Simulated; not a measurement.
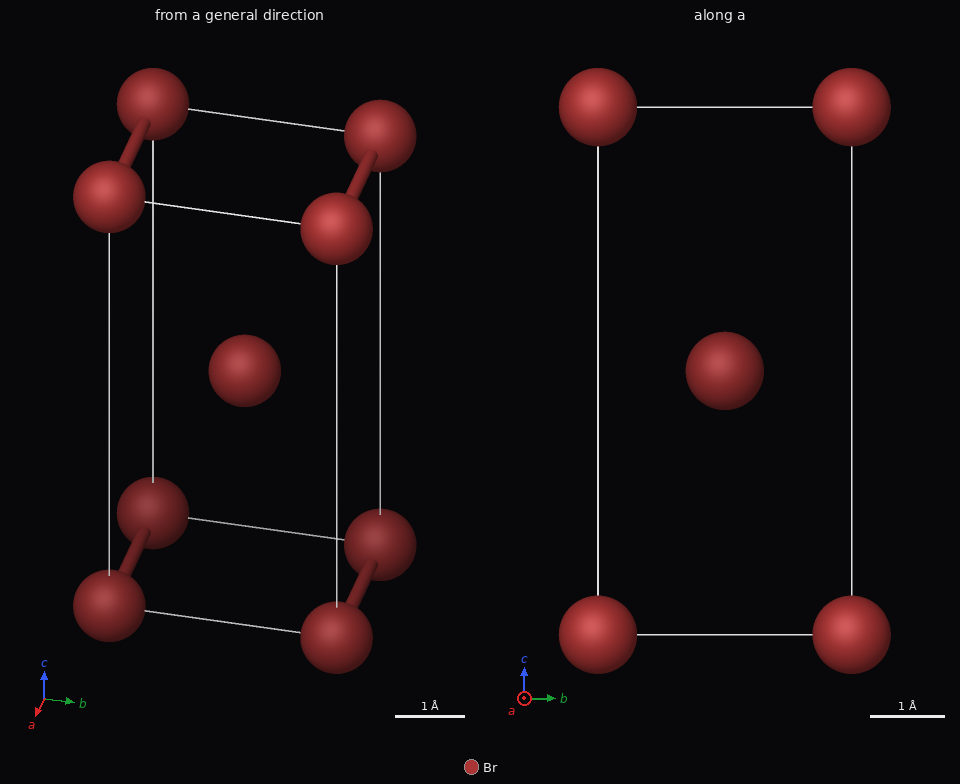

Ball-and-stick representation of a periodic structure, projected from a general direction and along the a axis. Thin lines show the conventional unit cell, with boundary atoms drawn in all their periodic places.

Q: How many atoms does the box hold, once sharing is allowed for?

A: 2 (bromine), counting shared atoms by their share.

Q: What kind of lattice is this?

A: Body-centred orthorhombic.

Q: Name the space group.

A: Immm (No. 71), with Br on 2a.

Q: Is the bonded network molecular, chain-like, layered or three-dimensional?

A: The bonds build Br chains along [100].

It goes back to a structure listed in the Materials Project. Earlier steps of the study may have refined or changed the cell and positions. The program was used for an electronic-structure calculation on it.

Time and hardware: the PBEsol single point behind this needed 1.2 s on one thread (processor not recorded). The program was a development build.
